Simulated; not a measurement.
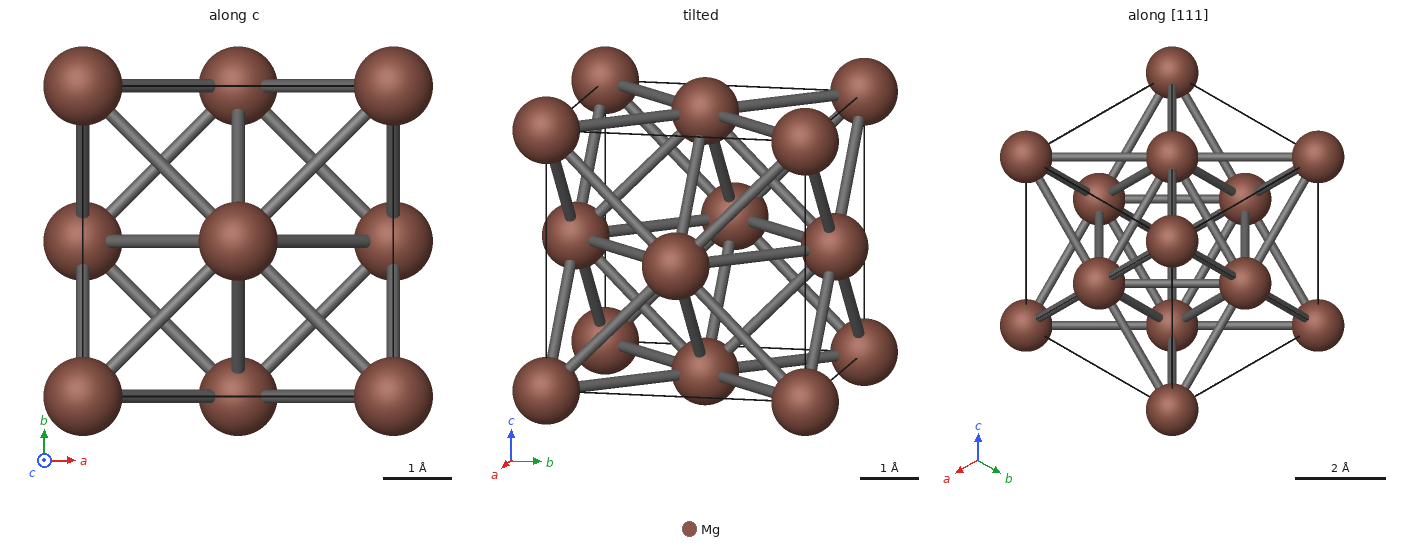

Structure drawing (ball-and-stick), viewed along the c axis, slightly off an axis and along [111]. The lines enclose the conventional unit cell; boundary atoms appear with their images.

Q: How many atoms make up the cell?

A: 4 (magnesium), counting shared atoms by their share.

Q: Which Bravais lattice does it have?

A: Face-centred cubic.

Q: What structure family is shown?

A: Face-centred cubic (Cu type).

The structure was taken from a structure listed in the Materials Project. The cell was then strained or its atoms displaced on purpose. It was the input of a calculation with the program.

Timing: the PBE single point behind this took 2 s of wall time on one thread (processor not recorded). The program was a development build.
